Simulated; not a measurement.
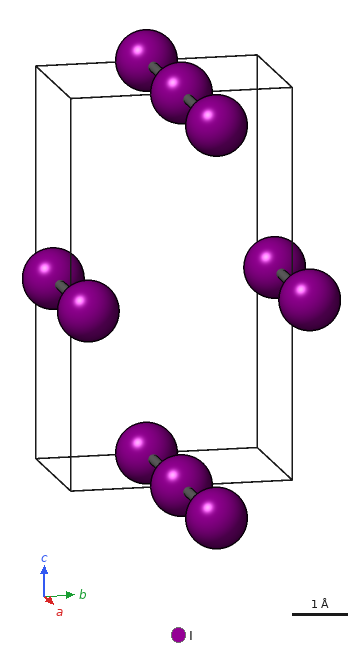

This is a symmetric starting cell of I. Style: ball-and-stick. Shown: the conventional cell (2 times the calculation's cell), repeated 2 × 1 × 1 with one cell outlined, slightly off an axis. Lengths and directions refer to the drawn axes.

Method: DFT LDA, scalar-relativistic, plane waves, PAW. Settings: plane-wave cutoff 420 eV; k-point mesh 12 × 12 × 18; occupations gaussian; smearing width 0.1 eV; no spin polarisation.

Now this is done to it. The cell is strained by −0.3 % along [1 2 0], −2.0 % roughly along [3 −1 0], −2.1 % along c (volume −4.4 %), the atoms keeping their fractional coordinates. No relaxation follows. The starting cell wasn't computed here and needn't be at equilibrium, so pressure and forces aren't due to the change alone.

Q: Predict the response.

A: Among the bonded contacts that change: I–I 2.880 → 2.826 Å. The space group stays C2/m (No. 12). The pressure is 0.6 GPa (not all of it need come from the change, since the unchanged cell can be under pressure at this level too). The principal stresses (compression positive) are 5.1 GPa along a, −1.0 GPa along c, −2.2 GPa along b. All forces vanish by symmetry.

Drawn alike, the variant:

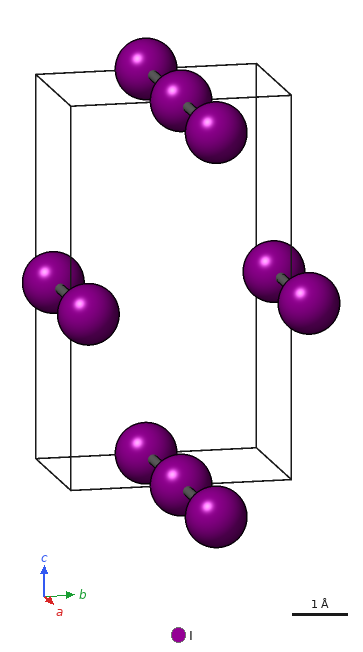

Limits of the set-up: an odd number of electrons was run without spin polarisation, which fails if the electron would localise.

Cost: the LDA single point behind this took 17 s on one thread (processor not recorded). The program was a development build.
